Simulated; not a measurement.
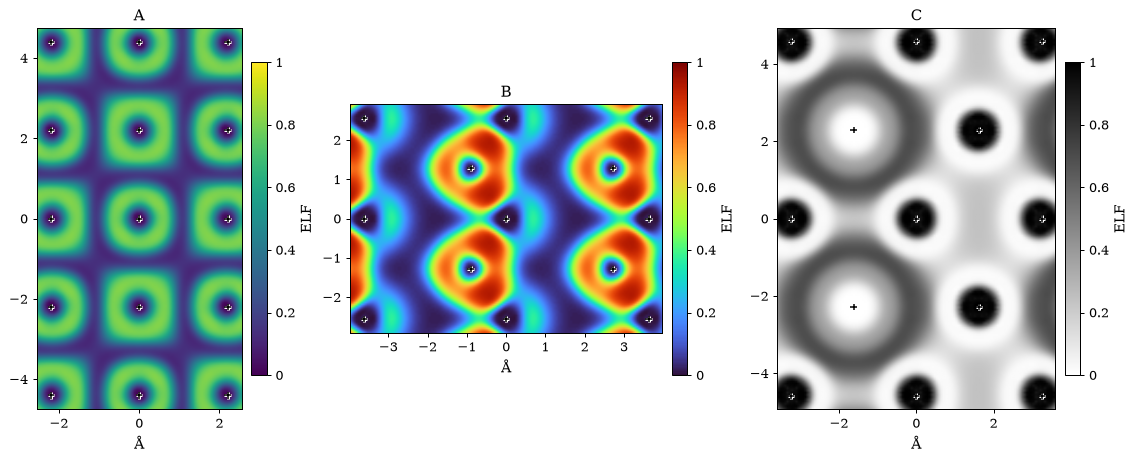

The ELF of 3 systems, each on a plane through atoms (crosses mark nuclei in the plane).

The calculation used DFT PBE, scalar-relativistic, plane waves, PAW.

System 1: BN, the (101) plane of the conventional cell. Space group F-43m; a structure from a database of computed crystals, not necessarily the ambient phase.

```
CELL_PARAMETERS angstrom
3.62470 0.00000 0.00000
0.00000 0.00000 -3.62470
0.00000 3.62470 0.00000
ATOMIC_POSITIONS crystal
B 0.50000 0.50000 0.00000
B 0.00000 0.50000 0.50000
B 0.00000 0.00000 0.00000
B 0.50000 0.00000 0.50000
N 0.75000 0.75000 0.25000
N 0.25000 0.75000 0.75000
N 0.25000 0.25000 0.25000
N 0.75000 0.25000 0.75000
```

System 2: ZrN, the (001) plane of the conventional cell. Space group Fm-3m; changed on purpose from its base cell (volume × 0.88); computed pressure about 42 GPa in this cell; computed without spin polarisation.

```cif
data_structure
_symmetry_space_group_name_H-M 'P 1'
_symmetry_Int_Tables_number 1
_cell_length_a 4.4031
_cell_length_b 4.4031
_cell_length_c 4.4031
_cell_angle_alpha 90.000
_cell_angle_beta 90.000
_cell_angle_gamma 90.000
_cell_volume 85.36
loop_
_atom_site_label
_atom_site_type_symbol
_atom_site_fract_x
_atom_site_fract_y
_atom_site_fract_z
_atom_site_occupancy
Zr1 Zr 0.50000 0.00000 0.00000 1
Zr2 Zr 0.00000 0.50000 0.00000 1
Zr3 Zr 0.00000 0.00000 0.50000 1
Zr4 Zr 0.50000 0.50000 0.50000 1
N1 N 0.00000 0.00000 0.00000 1
N2 N 0.50000 0.50000 0.00000 1
N3 N 0.50000 0.00000 0.50000 1
N4 N 0.00000 0.50000 0.50000 1
```

System 3: Li3Sb, the (011) plane of the conventional cell. Space group Fm-3m; changed on purpose from its base cell (volume × 0.97).

```cif
data_structure
_symmetry_space_group_name_H-M 'P 1'
_symmetry_Int_Tables_number 1
_cell_length_a 6.4839
_cell_length_b 6.4839
_cell_length_c 6.4839
_cell_angle_alpha 90.000
_cell_angle_beta 90.000
_cell_angle_gamma 90.000
_cell_volume 272.59
loop_
_atom_site_label
_atom_site_type_symbol
_atom_site_fract_x
_atom_site_fract_y
_atom_site_fract_z
_atom_site_occupancy
Li1 Li 0.25000 0.25000 0.25000 1
Li2 Li 0.75000 0.75000 0.25000 1
Li3 Li 0.75000 0.25000 0.75000 1
Li4 Li 0.25000 0.75000 0.75000 1
Li5 Li 0.75000 0.25000 0.25000 1
Li6 Li 0.25000 0.75000 0.25000 1
Li7 Li 0.25000 0.25000 0.75000 1
Li8 Li 0.75000 0.75000 0.75000 1
Li9 Li 0.50000 0.00000 0.00000 1
Li10 Li 0.00000 0.50000 0.00000 1
Li11 Li 0.00000 0.00000 0.50000 1
Li12 Li 0.50000 0.50000 0.50000 1
Sb1 Sb 0.00000 0.00000 0.00000 1
Sb2 Sb 0.50000 0.50000 0.00000 1
Sb3 Sb 0.50000 0.00000 0.50000 1
Sb4 Sb 0.00000 0.50000 0.50000 1
```

> Match each panel to its system.

Panel A is system 2, ZrN: the plane holds Zr and N. Zr–N (2.20 Å): the ELF peaks at about 0.80 in the valence shell of N, 0.6 Å from its nucleus, and drops to about 0.15 between the two atoms (no localised pair shows between them). Panel B is system 1, BN: the plane holds B and N. B–N (1.57 Å): the ELF peaks at about 0.95 between the atoms, as expected for a polar covalent bond. Panel C is system 3, Li3Sb: the plane holds Li and Sb. Li–Sb (2.81 Å): the ELF peaks at about 0.70 in the valence shell of Sb, 1.4 Å from its nucleus, and is about 0.70 at the midpoint.

Time and hardware: 3 timed runs behind this (PBE single point; inputs of 2 to 4 atoms) took 2.8 to 19 s of wall time each, on one thread of Arm Neoverse V1. Launch command: `dft run input.yaml --threads 1 --pin off --max-ram 2560MiB --backend cpu --events-out ev --progress --plain --runs-dir out`. The hosts were shared with other jobs. The program was a development build.
